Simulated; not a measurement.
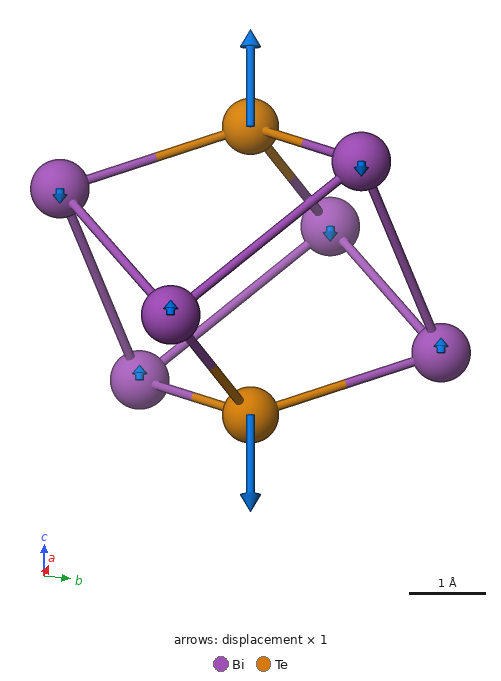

A relaxation of solid Bi$_{8}$Te$_{9}$ (set up in R-3m) (coarse preliminary run). The starting structure is drawn; blue arrows show the displacements (the part carried along by the change of the cell is left out), at their true length.

The picture is a ball-and-stick view of the atoms within 4.2 Å of the atom that moves most (axes of the conventional cell (3 times the calculation's cell) (origin shifted)), seen from a free direction. Lengths and directions refer to the drawn axes.

These are results of DFT PBE+D3(BJ), scalar-relativistic, plane waves, PAW, not measurements. Set-up: plane-wave cutoff 420 eV; k-point mesh 6 × 6 × 6; occupations gaussian; smearing width 0.1 eV; no spin polarisation; cell and atoms relaxed; force threshold 0.05 eV/Å; at most 80 steps.

> Which element moves most?

Tellurium: up to 1.32 Å, against 0.28 Å for bismuth.

> What happened in the run?

The largest moves relative to the cell, 1.32 Å, are those of Te atoms. By element the largest moves are Te 1.32 Å, Bi 0.28 Å. Cell: a = b 4.410 → 4.412 Å (0.0 %), c 103.000 → 102.062 Å (−0.9 %). Volume −0.8 %. Near-neighbour distances that change, for instance: Bi–Te 2.698 → 3.514 Å, Bi–Bi 3.319 → 3.055 Å. Bond angles that change, for instance: Te–Bi–Te 109.6° → 77.8°, Bi–Te–Bi 109.6° → 77.8°, Bi–Bi–Te 81.4° → 94.5°. The space group stays R-3m (No. 166). Over 10 accepted moves (11 points after the start) the energy falls by 416 meV per atom. Largest force component: 3.4 eV/Å at the start, 0.0058 eV/Å at the end. The pressure goes from 5.32 to 0.00 GPa. At 1 point the geometry stayed and the basis and grid were re-selected for the new cell (energy shift of 0.1 meV per atom at most each time).

Timing: the PBE+D3(BJ) cell relaxation behind this (17 atoms in its input) took 22 min of wall time on 4 threads of Intel Xeon at 2.5 GHz (Skylake/Cascade Lake), with a peak memory of 3.3 GiB. The command was `dft run input.yaml --threads 4 --pin off --max-ram 10240MiB --backend cpu --events-out ev --progress --plain --runs-dir out`. The host was shared, so the time is rough. The program was a development build.
